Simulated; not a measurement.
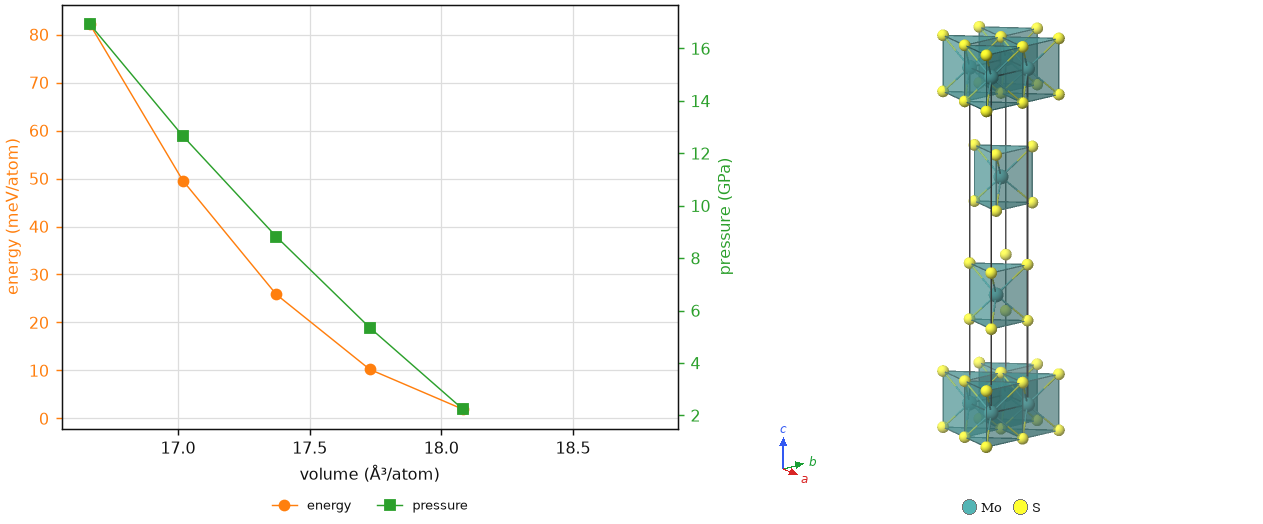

The plot gives the computed energy and pressure against volume for MoS₂, space group R3m (No. 160). The conventional cell is drawn beside the plot.

Cell as given: a = 6.415 Å, b = 6.415 Å, c = 6.415 Å, α = 28.52°, β = 28.52°, γ = 28.52°; 3 atoms.

How it was computed, with an electronic-structure code: plane-wave DFT, no spin polarisation; energies at scaled volumes of the given cell, shape and fractions fixed, counted from the fit's minimum, third-order Birch-Murnaghan fit. Level: PBE.

- k mesh: 10×10×10
- occupations: Fermi–Dirac
- smearing width: 0.05 eV
- potentials: built-in PAW
- wave cutoff: 420 eV
- density cutoff: 1680 eV

The points at volume 18.44 Å³/atom and 18.79 Å³/atom are left out of the plot. What values does the calculation give there?

```tsv
volume (Å³/atom)	energy (meV/atom)	pressure (GPa)
18.44	0.14	-0.58
18.79	4.27	-3.11
```

Limits of the calculation: the atomic fractions, and in a volume scan the shape, are frozen while scaling, which makes layered, chain and framework solids too stiff.

Timing: a run of the PBE equation of state behind this (3 atoms in its input) took 50 s on one thread of Intel Xeon at 2.3 GHz. The host was shared, so the time is rough. The program was a development build.
